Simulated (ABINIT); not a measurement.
Rh: geometry relaxation (part 1 of 2)

System: Rh (1 atom in the cell).
Method: Kohn-Sham DFT of a periodic cell, PBE, JTH PAW PBE v2.0, no spin polarisation (ABINIT 10.8.3).

The structure derives from an entry of the Crystallography Open Database.

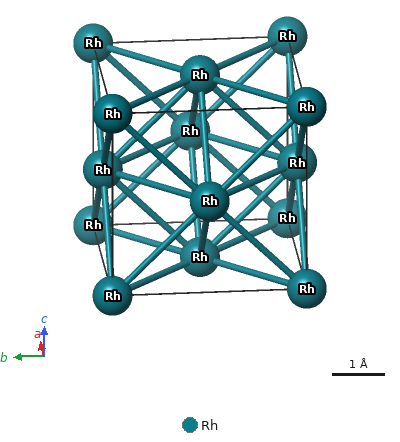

The starting structure (ball-and-stick view of the cell 4 times as large as that of the calculation, set on its symmetry axes, seen at an oblique angle). An atom can appear more than once, as a periodic image.

### The input
```
# Pseudopotentials
pp_dirpath "./"
pseudos "Rh.GGA_PBE-JTH.xml"

# Structure
acell 2.6839652093 2.6839652093 2.6839652093 Angstrom
rprim
     0.0000000000     0.7071067812     0.7071067812
     0.7071067812     0.0000000000     0.7071067812
     0.7071067812     0.7071067812     0.0000000000
ntypat 1
znucl 45
natom 1
typat 1
xred
     0.0000000000     0.0000000000     0.0000000000
chkprim 0
chksymtnons 0
tolsym 1.0e-6

# Plane-wave basis
ecut 16.0
pawecutdg 32.0
pawxcdev 0

# k points
kptopt 1
ngkpt 12 12 12
nshiftk 1
shiftk 0.0 0.0 0.0

# Exchange and correlation
ixc 11

# Bands and occupations
nband 13
occopt 3
tsmear 0.05 eV

# SCF cycle
nstep 100
tolvrs 1.0e-9

# Output
iomode 3
prtwf 0
prtden 0
prteig 0
prtebands 0
enunit 2

# Relaxation
ionmov 2
ntime 60
tolmxf 0.0001
optcell 2
dilatmx 1.08
ecutsm 0.5
strtarget 3*-3.398931e-04 3*0.0
```

Command:
```bash
abinit run.abi > log 2>&1
```

### Output
```
.Version 10.8.3 of ABINIT
 Symmetries : space group Fm -3 m (#225); Bravais cF (face-center cubic)
================================================================================
 Values of the parameters that define the memory need of the present run
     intxc =       0    ionmov =       2      iscf =      17    lmnmax =      18
     lnmax =       6     mgfft =      20  mpssoang =       3    mqgrid =    3001
     natom =       1  nloc_mem =       2    nspden =       1   nspinor =       1
    nsppol =       1      nsym =      48    n1xccc =       1    ntypat =       1
    occopt =       3   xclevel =       2
       mpw =         366          nfft =        8000          nkpt =          72
 PAW method is used; the additional fine FFT grid is defined by:
   mgfftf=        30    nfftf =     27000
================================================================================
================================================================================

--------------------------------------------------------------------------------
------------- Echo of variables that govern the present computation ------------
--------------------------------------------------------------------------------
 -outvars: echo values of preprocessed input variables --------
            acell      5.0719591770E+00  5.0719591770E+00  5.0719591770E+00 Bohr
              amu      1.02905500E+02
          chkprim           0
      chksymtnons           0
          dilatmx      1.08000000E+00
             ecut      1.60000000E+01 Hartree
           ecutsm      5.00000000E-01 Hartree
           enunit           2
           ionmov           2
                       outvar_i_n : Printing only first  50 k-points.
              ixc          11
                       outvar_i_n : Printing only first  50 k-points.
         kptrlatt       12    0    0      0   12    0      0    0   12
          kptrlen      6.08635101E+01
            natom           1
            nband          13
            ngfft          20      20      20
          ngfftdg          30      30      30
             nkpt          72
            nstep         100
             nsym          48
            ntime          60
           ntypat           1
                       prtocc : prtvol=0, do not print more k-points.
           occopt           3
          optcell           2
        pawecutdg      3.20000000E+01 Hartree
         pawxcdev           0
           prtden           0
        prtebands           0
           prteig           0
            prtwf           0
            rprim      0.0000000000E+00  7.0710678120E-01  7.0710678120E-01
                       7.0710678120E-01  0.0000000000E+00  7.0710678120E-01
                       7.0710678120E-01  7.0710678120E-01  0.0000000000E+00
          spgroup         225
        strtarget     -3.39893100E-04 -3.39893100E-04 -3.39893100E-04
                       0.00000000E+00  0.00000000E+00  0.00000000E+00
           tolmxf      1.00000000E-04
           tolsym      1.00000000E-06
           tolvrs      1.00000000E-09
           tsmear      1.83746611E-03 Hartree
            typat      1
           useylm           1
                       outvars : Printing only first  50 k-points.
            znucl       45.00000

================================================================================

 chkinp: Checking input parameters for consistency.

================================================================================
== DATASET  1 ==================================================================

--- !DatasetInfo
iteration_state: {dtset: 1, }
dimensions: {natom: 1, nkpt: 72, mband: 13, nsppol: 1, nspinor: 1, nspden: 1, mpw: 366, }
cutoff_energies: {ecut:  16.0, pawecutdg:  32.0, }
electrons: {nelect:   1.70000000E+01, charge:   0.00000000E+00, occopt:   3.00000000E+00, tsmear:   1.83746611E-03, }
meta: {optdriver: 0, ionmov: 2, optcell: 2, iscf: 17, paral_kgb: 0, }
...

 Exchange-correlation functional for the present dataset will be:
  GGA: Perdew-Burke-Ernzerhof functional - ixc=11
  J.P.Perdew, K.Burke, M.Ernzerhof, PRL 77, 3865 (1996)

 Real(R)+Recip(G) space primitive vectors, cartesian coordinates (Bohr,Bohr^-1):
 R(1)=  0.0000000  3.5864167  3.5864167  G(1)= -0.1394149  0.1394149  0.1394149
 R(2)=  3.5864167  0.0000000  3.5864167  G(2)=  0.1394149 -0.1394149  0.1394149
 R(3)=  3.5864167  3.5864167  0.0000000  G(3)=  0.1394149  0.1394149 -0.1394149
 Unit cell volume ucvol=  9.2259745E+01 bohr^3
 Angles (23,13,12)=  6.00000000E+01  6.00000000E+01  6.00000000E+01 degrees

 Coarse grid specifications (used for wave-functions):

 getcut: wavevector=  0.0000  0.0000  0.0000  ngfft=  20  20  20
         ecut(hartree)=     18.662   => boxcut(ratio)=   2.02771

 Fine grid specifications (used for densities):

 getcut: wavevector=  0.0000  0.0000  0.0000  ngfft=  30  30  30
         ecut(hartree)=     37.325   => boxcut(ratio)=   2.15310

--- Pseudopotential description ------------------------------------------------
- pspini: atom type   1  psp file is ./Rh.GGA_PBE-JTH.xml
 Pseudopotential format is: paw10
 basis_size (lnmax)=  6 (lmn_size= 18), orbitals=   0   0   1   1   2   2
 Spheres core radius: rc_sph= 2.21251062
 Shapefunction is SIN type: shapef(r)=[sin(pi*r/rshp)/(pi*r/rshp)]**2
 Radius for shape functions =  2.00372819
 Compensation charge density is not taken into account in XC energy/potential

   3.74318991E+02                                ecore*ucvol(ha*bohr**3)
--------------------------------------------------------------------------------

================================================================================

=== [ionmov= 2] Broyden-Fletcher-Goldfarb-Shanno method (forces)
================================================================================

--- Iteration: ( 1/60) Internal Cycle: (1/1)
--------------------------------------------------------------------------------

---SELF-CONSISTENT-FIELD CONVERGENCE--------------------------------------------

--- !BeginCycle
iteration_state: {dtset: 1, itime: 1, icycle: 1, }
solver: {iscf: 17, nstep: 100, nline: 4, wfoptalg: 10, }
tolerances: {tolvrs: 1.00E-09, }
...

     iter   Etot(hartree)      deltaE(h)  residm     nres2
 ETOT  1  -109.91411919643    -1.099E+02 5.222E+01 2.615E+00
 ETOT  2  -111.43636223161    -1.522E+00 1.060E-01 5.415E+00
 ETOT  3  -111.42463471860     1.173E-02 2.944E-02 1.670E+00
 ETOT  4  -111.41949899889     5.136E-03 2.763E-02 3.173E-02
 ETOT  5  -111.41963437672    -1.354E-04 4.208E-03 1.283E-03
 ETOT  6  -111.41963591517    -1.538E-06 2.371E-03 9.226E-04
 ETOT  7  -111.41963317991     2.735E-06 1.363E-03 1.076E-04
 ETOT  8  -111.41963287425     3.057E-07 1.046E-03 4.535E-06
 ETOT  9  -111.41963288110    -6.853E-09 6.700E-04 1.004E-07
 ETOT 10  -111.41963288149    -3.826E-10 4.060E-04 3.166E-08
 ETOT 11  -111.41963288146     2.670E-11 5.428E-04 4.236E-09
 ETOT 12  -111.41963288146     4.349E-12 2.630E-04 1.629E-10

 At SCF step   12       nres2   =  1.63E-10 < tolvrs=  1.00E-09 =>converged.

 Cartesian components of stress tensor (hartree/bohr^3)
  sigma(1 1)= -2.58410338E-04  sigma(3 2)=  0.00000000E+00
  sigma(2 2)= -2.58410338E-04  sigma(3 1)=  0.00000000E+00
  sigma(3 3)= -2.58410338E-04  sigma(2 1)=  0.00000000E+00

--- !ResultsGS
iteration_state: {dtset: 1, itime: 1, icycle: 1, }
comment   : Summary of ground state results
lattice_vectors:
- [  0.0000000,   3.5864167,   3.5864167, ]
- [  3.5864167,   0.0000000,   3.5864167, ]
- [  3.5864167,   3.5864167,   0.0000000, ]
lattice_lengths: [   5.07196,    5.07196,    5.07196, ]
lattice_angles: [ 60.000,  60.000,  60.000, ] # degrees, (23, 13, 12)
lattice_volume:   9.2259745E+01
convergence: {deltae:  4.349E-12, res2:  1.629E-10, residm:  2.630E-04, diffor: null, }
etotal    :  -1.11419633E+02
entropy   :   0.00000000E+00
fermie    :   6.07783661E-01
cartesian_stress_tensor: # hartree/bohr^3
- [ -2.58410338E-04,   0.00000000E+00,   0.00000000E+00, ]
- [  0.00000000E+00,  -2.58410338E-04,   0.00000000E+00, ]
- [  0.00000000E+00,   0.00000000E+00,  -2.58410338E-04, ]
pressure_GPa:   7.6027E+00
xred      :
- [  0.0000E+00,   0.0000E+00,   0.0000E+00, Rh]
cartesian_forces: # hartree/bohr
- [ -0.00000000E+00,  -0.00000000E+00,  -0.00000000E+00, ]
force_length_stats: {min:   0.00000000E+00, max:   0.00000000E+00, mean:   0.00000000E+00, }
...

 Integrated electronic density in atomic spheres:
 ------------------------------------------------
 Atom  Sphere_radius  Integrated_density
    1        2.21251         14.89259560

---OUTPUT-----------------------------------------------------------------------

 Cartesian coordinates (xcart) [bohr]
  0.00000000000000E+00  0.00000000000000E+00  0.00000000000000E+00
 Reduced coordinates (xred)
  0.00000000000000E+00  0.00000000000000E+00  0.00000000000000E+00
 Cartesian forces (fcart) [Ha/bohr]; max,rms= 0.00000E+00 0.00000E+00 (free atoms)
 -0.00000000000000E+00 -0.00000000000000E+00 -0.00000000000000E+00
 Gradient of E wrt nuclear positions in reduced coordinates (gred)
  0.00000000000000E+00  0.00000000000000E+00  0.00000000000000E+00
 Scale of Primitive Cell (acell) [bohr]
  5.07195917704176E+00  5.07195917704176E+00  5.07195917704176E+00
 Real space primitive translations (rprimd) [bohr]
  0.00000000000000E+00  3.58641672805580E+00  3.58641672805580E+00
  3.58641672805580E+00  0.00000000000000E+00  3.58641672805580E+00
  3.58641672805580E+00  3.58641672805580E+00  0.00000000000000E+00
 Unitary Cell Volume (ucvol) [Bohr^3]=  9.22597450752252E+01
 Angles (23,13,12)= [degrees]
  6.00000000000000E+01  6.00000000000000E+01  6.00000000000000E+01
 Lengths [Bohr]
  5.07195917713825E+00  5.07195917713825E+00  5.07195917713825E+00
 Stress tensor in cartesian coordinates (strten) [Ha/bohr^3]
 -2.58410337580277E-04  0.00000000000000E+00  0.00000000000000E+00
  0.00000000000000E+00 -2.58410337580312E-04  0.00000000000000E+00
  0.00000000000000E+00  0.00000000000000E+00 -2.58410337580298E-04
 Total energy (etotal) [Ha]= -1.11419632881456E+02

--- Iteration: ( 2/60) Internal Cycle: (1/1)
--------------------------------------------------------------------------------

---SELF-CONSISTENT-FIELD CONVERGENCE--------------------------------------------

--- !BeginCycle
iteration_state: {dtset: 1, itime: 2, icycle: 1, }
solver: {iscf: 17, nstep: 100, nline: 4, wfoptalg: 10, }
tolerances: {tolvrs: 1.00E-09, }
...
```
